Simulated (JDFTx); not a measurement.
**Electronic-structure run, with input and output: WS2**

- system: WS2 (P-6m2, 3 atoms in the cell)
- method: Kohn-Sham DFT of a periodic cell, LDA, PseudoDojo-SR-LDA-0.4.1-standard, no spin polarisation (JDFTx 1.7.0 (patched build))

The structure derives from a Materials Project entry.

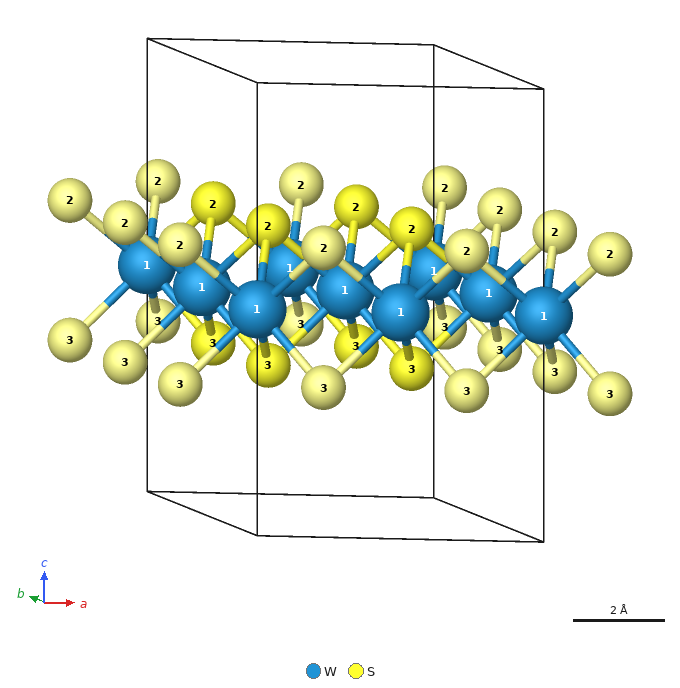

The structure (ball-and-stick view of the 2 × 2 repeat of the cell, with the vacuum cut short, seen slightly off an axis; neighbours outside the cell are drawn fainter; atoms are numbered from 1 in the order of the input). Near neighbours in the crystal (not all of them lie inside the picture): W has 6 S at 2.41 Å; S has 3 W at 2.41 Å.

## The input
```
lattice \
    3.1835163552    -1.5917581776     0.0000000000 \
    0.0000000000     2.7570060369     0.0000000000 \
    0.0000000000     0.0000000000    16.9505778900
latt-scale 1.889726124626 1.889726124626 1.889726124626
coords-type Lattice
ion W      0.0000000000     0.0000000000     0.0000000000 1
ion S      0.3333333333     0.6666666667     0.0920005100 1
ion S      0.3333333333     0.6666666667     0.9079994900 1

ion-species pseudo/W.upf
ion-species pseudo/S.upf
elec-cutoff 35 280
elec-ex-corr lda-PW
elec-smearing Fermi 0.0018374661
elec-n-bands 19
electronic-minimize nIterations 30 energyDiffThreshold 1e-06
davidson-band-ratio 1.3
forces-output-coords Cartesian
include path.kpoints
symmetries none
fix-electron-density run.$VAR

dump-name bands.$VAR
dump End Ecomponents EigStats BandEigs Kpoints Forces
```

## File path.kpoints
```
kpoint +0.0000000000 +0.0000000000 +0.0000000000 0.020000000000
kpoint +0.0714285714 +0.0000000000 +0.0000000000 0.020000000000
kpoint +0.1428571429 +0.0000000000 +0.0000000000 0.020000000000
kpoint +0.2142857143 +0.0000000000 +0.0000000000 0.020000000000
kpoint +0.2857142857 +0.0000000000 +0.0000000000 0.020000000000
kpoint +0.3571428571 +0.0000000000 +0.0000000000 0.020000000000
kpoint +0.4285714286 +0.0000000000 +0.0000000000 0.020000000000
kpoint +0.5000000000 +0.0000000000 +0.0000000000 0.020000000000
kpoint +0.4583333333 +0.0833333333 +0.0000000000 0.020000000000
kpoint +0.4166666667 +0.1666666667 +0.0000000000 0.020000000000
kpoint +0.3750000000 +0.2500000000 +0.0000000000 0.020000000000
kpoint +0.3333333333 +0.3333333333 +0.0000000000 0.020000000000
kpoint +0.2962962963 +0.2962962963 +0.0000000000 0.020000000000
kpoint +0.2592592593 +0.2592592593 +0.0000000000 0.020000000000
kpoint +0.2222222222 +0.2222222222 +0.0000000000 0.020000000000
kpoint +0.1851851852 +0.1851851852 +0.0000000000 0.020000000000
kpoint +0.1481481481 +0.1481481481 +0.0000000000 0.020000000000
kpoint +0.1111111111 +0.1111111111 +0.0000000000 0.020000000000
kpoint +0.0740740741 +0.0740740741 +0.0000000000 0.020000000000
kpoint +0.0370370370 +0.0370370370 +0.0000000000 0.020000000000
kpoint +0.0000000000 +0.0000000000 +0.0000000000 0.020000000000
kpoint +0.0000000000 +0.0000000000 +0.5000000000 0.020000000000
kpoint +0.0625000000 +0.0000000000 +0.5000000000 0.020000000000
kpoint +0.1250000000 +0.0000000000 +0.5000000000 0.020000000000
kpoint +0.1875000000 +0.0000000000 +0.5000000000 0.020000000000
kpoint +0.2500000000 +0.0000000000 +0.5000000000 0.020000000000
kpoint +0.3125000000 +0.0000000000 +0.5000000000 0.020000000000
kpoint +0.3750000000 +0.0000000000 +0.5000000000 0.020000000000
kpoint +0.4375000000 +0.0000000000 +0.5000000000 0.020000000000
kpoint +0.5000000000 +0.0000000000 +0.5000000000 0.020000000000
kpoint +0.4666666667 +0.0666666667 +0.5000000000 0.020000000000
kpoint +0.4333333333 +0.1333333333 +0.5000000000 0.020000000000
kpoint +0.4000000000 +0.2000000000 +0.5000000000 0.020000000000
kpoint +0.3666666667 +0.2666666667 +0.5000000000 0.020000000000
kpoint +0.3333333333 +0.3333333333 +0.5000000000 0.020000000000
kpoint +0.3030303030 +0.3030303030 +0.5000000000 0.020000000000
kpoint +0.2727272727 +0.2727272727 +0.5000000000 0.020000000000
kpoint +0.2424242424 +0.2424242424 +0.5000000000 0.020000000000
kpoint +0.2121212121 +0.2121212121 +0.5000000000 0.020000000000
kpoint +0.1818181818 +0.1818181818 +0.5000000000 0.020000000000
kpoint +0.1515151515 +0.1515151515 +0.5000000000 0.020000000000
kpoint +0.1212121212 +0.1212121212 +0.5000000000 0.020000000000
kpoint +0.0909090909 +0.0909090909 +0.5000000000 0.020000000000
kpoint +0.0606060606 +0.0606060606 +0.5000000000 0.020000000000
kpoint +0.0303030303 +0.0303030303 +0.5000000000 0.020000000000
kpoint +0.0000000000 +0.0000000000 +0.5000000000 0.020000000000
kpoint +0.5000000000 +0.0000000000 +0.5000000000 0.020000000000
kpoint +0.5000000000 +0.0000000000 +0.0000000000 0.020000000000
kpoint +0.3333333333 +0.3333333333 +0.0000000000 0.020000000000
kpoint +0.3333333333 +0.3333333333 +0.5000000000 0.020000000000
```

Hardware: 1 thread of Arm Neoverse V2, 24 GiB of memory available, shared host.

Launched with:
```bash
jdftx -c 1 -i bands.in -o bands.out
```

## The program's output
```
*************** JDFTx 1.7.0 (patched build) ***************

Input parsed successfully to the following command list (including defaults):
[... the input with its defaults ...]

---------- Initializing the Grid ----------
R =
[      6.01597     -3.00799            0  ]
[            0      5.20999            0  ]
[            0            0      32.0319  ]
unit cell volume = 1003.98
G =
[    1.04442   0.602994         -0  ]
[          0    1.20599          0  ]
[          0         -0   0.196154  ]
Minimum fftbox size, Smin = [  48  48  244  ]
Chosen fftbox size, S = [  48  48  250  ]

---------- Initializing tighter grid for wavefunction operations ----------
R =
[      6.01597     -3.00799            0  ]
[            0      5.20999            0  ]
[            0            0      32.0319  ]
unit cell volume = 1003.98
G =
[    1.04442   0.602994         -0  ]
[          0    1.20599          0  ]
[          0         -0   0.196154  ]
Minimum fftbox size, Smin = [  36  36  172  ]
Chosen fftbox size, S = [  36  36  180  ]

---------- Exchange Correlation functional ----------
Initalized Slater LDA exchange.
Initalized Perdew-Wang LDA correlation.

---------- Setting up pseudopotentials ----------
Width of ionic core gaussian charges (only for fluid interactions / plotting) set to 0

Reading pseudopotential file 'pseudo/W.upf':
  'W' pseudopotential, 'SLA  PW   NOGX NOGC' functional
  Generated using ONCVPSP code by D. R. Hamann
  14 valence electrons, 4 orbitals, 8 projectors, 1001 radial grid points, with lMax = 3
    5S    l: 0   occupation:  2.0   eigenvalue: -2.914152
    5P    l: 1   occupation:  6.0   eigenvalue: -1.594402
    5D    l: 2   occupation:  4.0   eigenvalue: -0.171959
    6S    l: 0   occupation:  2.0   eigenvalue: -0.216937
  Core radius for overlap checks: 2.00 bohrs.

Reading pseudopotential file 'pseudo/S.upf':
  'S' pseudopotential, 'SLA  PW   NOGX NOGC' functional
  Generated using ONCVPSP code by D. R. Hamann
  6 valence electrons, 2 orbitals, 6 projectors, 1001 radial grid points, with lMax = 2
    3S    l: 0   occupation:  2.0   eigenvalue: -0.635064
    3P    l: 1   occupation:  4.0   eigenvalue: -0.261175
  Core radius for overlap checks: 1.67 bohrs.

Initialized 2 species with 3 total atoms.

Folded 50 k-points by 1x1x1 to 50 k-points.

---------- Setting up k-points, bands, fillings ----------
No reducable k-points.
Computing the number of bands and number of electrons
Calculating initial fillings.
nElectrons:  26.000000   nBands: 19   nStates: 50

----- Setting up reduced wavefunction bases (one per k-point) -----
average nbasis = 9910.120 , ideal nbasis = 9929.376

---------- Setting up ewald sum ----------
Optimum gaussian width for ewald sums = 3.326329 bohr.
Real space sum over 1445 unit cells with max indices [  8  8  2  ]
Reciprocal space sum over 2673 terms with max indices [  4  4  16  ]

---------- Allocating electronic variables ----------
Reading n from file 'run.n' ... done
Initializing wave functions:  linear combination of atomic orbitals
Note: number of bands (19) exceeds available atomic orbitals (18)

----------- Band structure minimization -------------
Minimization will be done independently for each quantum number.

---- Minimization of quantum number:     0  [ +0.0000000 +0.0000000 +0.0000000 ]  0.040000000 ----
BandDavidson: Iter:   0  Eband: -0.282760387313615
BandDavidson: Iter:   1  Eband: -0.303837448267420  dEband: -2.107706e-02
BandDavidson: Iter:   2  Eband: -0.307882464736772  dEband: -4.045016e-03
BandDavidson: Iter:   3  Eband: -0.308660101395855  dEband: -7.776367e-04
[... 863 lines of inner loops ...]
BandDavidson: Iter:  12  Eband: -0.307320113954523  dEband: -1.347801e-06
BandDavidson: Iter:  13  Eband: -0.307320901625677  dEband: -7.876712e-07
BandDavidson: Converged (dEband<1.000000e-06)
	FillingsUpdate:  mu: +0.034388733  nElectrons: 26.000000

Dumping 'bands.eigStats' ...
	eMin: -2.717630 at state 20 ( [ +0.000000 +0.000000 +0.000000 ] spin 0 )
	HOMO: +0.001016 at state 45 ( [ +0.000000 +0.000000 +0.500000 ] spin 0 )
	mu  : +0.034389
	LUMO: +0.066070 at state 11 ( [ +0.333333 +0.333333 +0.000000 ] spin 0 )
	eMax: +0.316755 at state 9 ( [ +0.416667 +0.166667 +0.000000 ] spin 0 )
	HOMO-LUMO gap: +0.065054
	Optical gap  : +0.065217 at state 11 ( [ +0.333333 +0.333333 +0.000000 ] spin 0 )
Done!
```

## Results in brief

| quantity | value |
| --- | --- |
| outcome | converged |
| space group (tolerance 0.01 Å) | P-6m2 (187) |
| electrons treated | 26 |
| gap on the band path | 1.77 eV |
| wall time | 2.2 min |
| peak memory | 0.25 GiB |

## Remarks

Spin–orbit coupling is left out, which matters for W.
